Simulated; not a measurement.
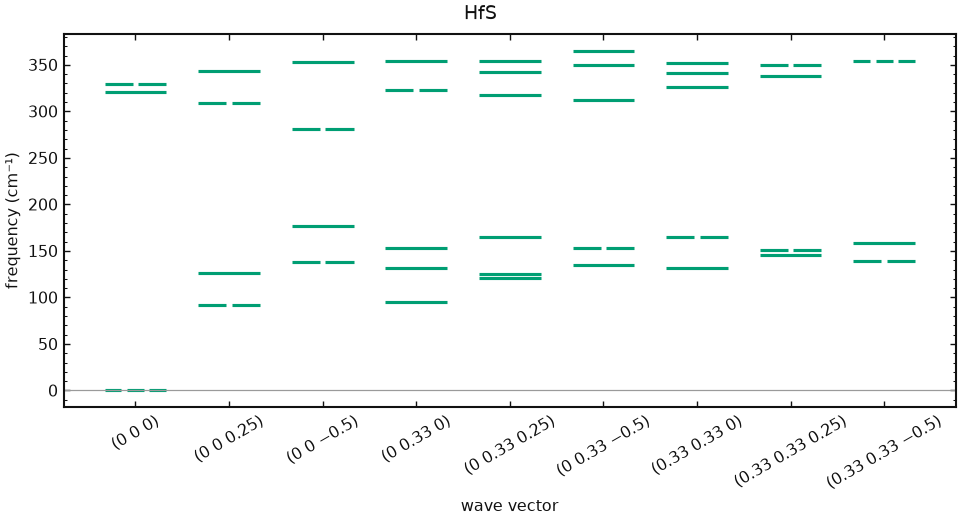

The picture above shows the phonon frequencies at several wave vectors (in fractions of the reciprocal vectors of the given cell) for HfS, space group P-6m2 (No. 187). Imaginary frequencies are drawn as negative.

Structure:
```yaml
crystal:
  lattice:
    - [3.33576, 0.00000, 0.00000]
    - [-1.66788, 2.88885, 0.00000]
    - [0.00000, 0.00000, 3.37730]
  atoms:
    - { symbol: Hf, position: [0.00000, 0.00000, 0.00000] }
    - { symbol: S, position: [0.66667, 0.33333, 0.50000] }
```

Method: harmonic phonon frequencies at the irreducible points of a q mesh with atoms at rest in the given cell, q in fractions of the reciprocal cell vectors, no long-range term at q = 0, imaginary frequencies are negative, the first points where there are many; plane waves with PAW datasets. Level: LDA, no spin polarisation.

```json
{"setting": "wave cutoff", "value": "420 eV"}
{"setting": "k mesh", "value": "12×12×12"}
{"setting": "occupations", "value": "Fermi–Dirac"}
{"setting": "smearing width", "value": "0.15 eV"}
{"setting": "pressure", "value": "0 GPa"}
{"setting": "phonon method", "value": "linear response"}
{"setting": "q mesh", "value": "3×3×4"}
```

Q: What do the frequencies say about stability?

A: No frequency is imaginary, so the structure is stable to these displacements at the wave vectors computed.

Q: Where does the highest mode lie?

A: The highest mode among the wave vectors computed lies at 364.9 cm⁻¹, at (0 0.33 −0.5).

Caveats: metal sensitive to the k mesh; phonon interpolation lacks quadrupole term.

The LDA phonon run behind this took 22 min of wall time on 2 threads of Intel Xeon at 2.5 GHz (Skylake/Cascade Lake), with a peak memory of 1.9 GiB. Launch command: `dft run input.yaml --threads 2 --pin off --max-ram 7168MiB --backend cpu --events-out ev --progress --plain --runs-dir out`. The host was shared, and the program was a development build.
